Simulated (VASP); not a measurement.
Input of the run:

POSCAR:
```
SrHfO3
1.0
   -2.8639887300      2.8639887300      4.1329360200
    2.8639887300     -2.8639887300      4.1329360200
    2.8639887300      2.8639887300     -4.1329360200
Sr Hf O
2 2 6
Direct
    0.2500000000      0.7500000000      0.5000000000
    0.7500000000      0.2500000000      0.5000000000
    0.5000000000      0.5000000000      0.0000000000
    0.0000000000      0.0000000000      0.0000000000
    0.6984125700      0.1984125700      0.8968251400
    0.1984125700      0.3015874300      0.5000000000
    0.8015874300      0.6984125700      0.5000000000
    0.3015874300      0.8015874300      0.1031748600
    0.7500000000      0.7500000000      0.0000000000
    0.2500000000      0.2500000000      0.0000000000
```

INCAR.step1:
```
ALGO = Normal
EDIFF = 1E-6
ENCUT = 520
GGA = PS
ISIF = 2
ISMEAR = 0
LASPH = True
LCHARG = True
LMAXMIX = 4
LREAL = False
LWAVE = False
NELM = 60
PREC = Accurate
SIGMA = 0.02
```

KPOINTS.step1:
```
k-points
0
Gamma
  8 8 8
```

INCAR.step2:
```
ALGO = Normal
EDIFF = 1E-6
ENCUT = 520
GGA = PS
ICHARG = 11
ISIF = 2
ISMEAR = 0
LASPH = True
LCHARG = False
LMAXMIX = 4
LREAL = False
LWAVE = False
NELM = 60
PREC = Accurate
SIGMA = 0.05
```

KPOINTS.step2:
```
path GXYSGZS1NPY1Z,XP
10
line-mode
reciprocal
 0.0000000000  0.0000000000  0.0000000000  G
 0.5000000000 -0.5000000000  0.0000000000  X

 0.5000000000 -0.5000000000  0.0000000000  X
 0.5000000000 -0.5000000000  0.2401017078  Y

 0.5000000000 -0.5000000000  0.2401017078  Y
 0.3700508539 -0.3700508539  0.3700508539  S

 0.3700508539 -0.3700508539  0.3700508539  S
 0.0000000000  0.0000000000  0.0000000000  G

 0.0000000000  0.0000000000  0.0000000000  G
 0.5000000000  0.5000000000 -0.5000000000  Z

 0.5000000000  0.5000000000 -0.5000000000  Z
 0.6299491461  0.3700508539 -0.3700508539  S1

 0.6299491461  0.3700508539 -0.3700508539  S1
 0.5000000000  0.0000000000  0.0000000000  N

 0.5000000000  0.0000000000  0.0000000000  N
 0.7500000000 -0.2500000000 -0.2500000000  P

 0.7500000000 -0.2500000000 -0.2500000000  P
 0.7598982922  0.2401017078 -0.5000000000  Y1

 0.7598982922  0.2401017078 -0.5000000000  Y1
 0.5000000000  0.5000000000 -0.5000000000  Z

 0.5000000000 -0.5000000000  0.0000000000  X
 0.7500000000 -0.2500000000 -0.2500000000  P
```

System: SrHfO3, space group I4/mcm, 10 atoms in the primitive cell.

VASP 6.6.1; PBEsol, VASP PAW PBE potentials, release 64 (Sr_sv, Hf_pv, O), no spin polarisation, no spin-orbit coupling, 8×8×8 k mesh, 520 eV cutoff.

What will the band structure and density of states look like? The path is Γ–X–Y–Σ–Γ–Z–Σ1–N–P–Y1–Z|X–P.

The bands leave a gap. The gap along this path is 4.02 eV and indirect, from the valence-band top between Γ and X to the conduction-band bottom at Γ; the smallest direct gap is 4.08 eV, at Γ. At Γ the top valence band lies only 0.06 eV lower. The top valence band spans 0.4 eV and the lowest conduction band 1.7 eV. The direct gaps are 5.45 eV at Σ, 4.43 eV at X and 5.69 eV at Y1.

The PAW data sets were made with another functional. Spin-orbit coupling is left out, which matters for Hf. LDA, GGA and most meta-GGA functionals understate gaps. The cell comes from a database of computed structures, and whether it is the stable form of this composition wasn't checked. The cell was derived from a database entry in an earlier step, so it needn't be the measured one. In reduced coordinates of the cell that was run, X is (0.5, −0.5, 0), Y is (0.5, −0.5, 0.24), Σ is (0.37, −0.37, 0.37), Z is (0.5, 0.5, −0.5), Σ1 is (0.63, 0.37, −0.37), N is (0.5, 0, 0), P is (0.75, −0.25, −0.25) and Y1 is (0.76, 0.24, −0.5).

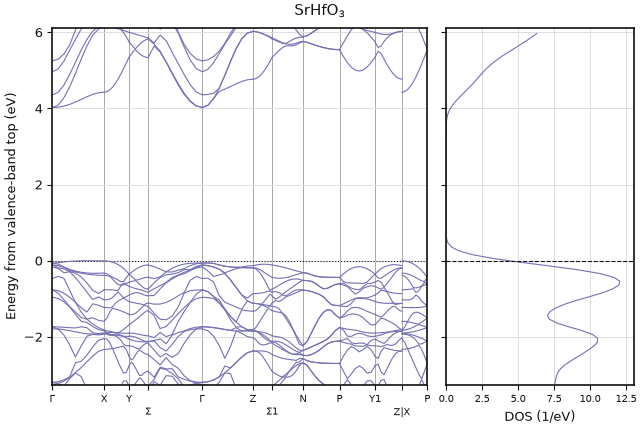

Band structure and density of states. Energies are counted from the top of the valence band. The DOS curve is built from the levels of the k mesh with Gaussians 0.55 eV wide, which also blur the band edges; ripples of that width can come from the mesh.

Cost: the PBEsol band structure behind this (10 atoms in its input) took 21 min of wall time on one MPI rank of Intel Xeon Platinum 8375C (Ice Lake). Launch command: `mpirun -np 1 vasp_std > vasp.out`. The host was shared with other jobs.
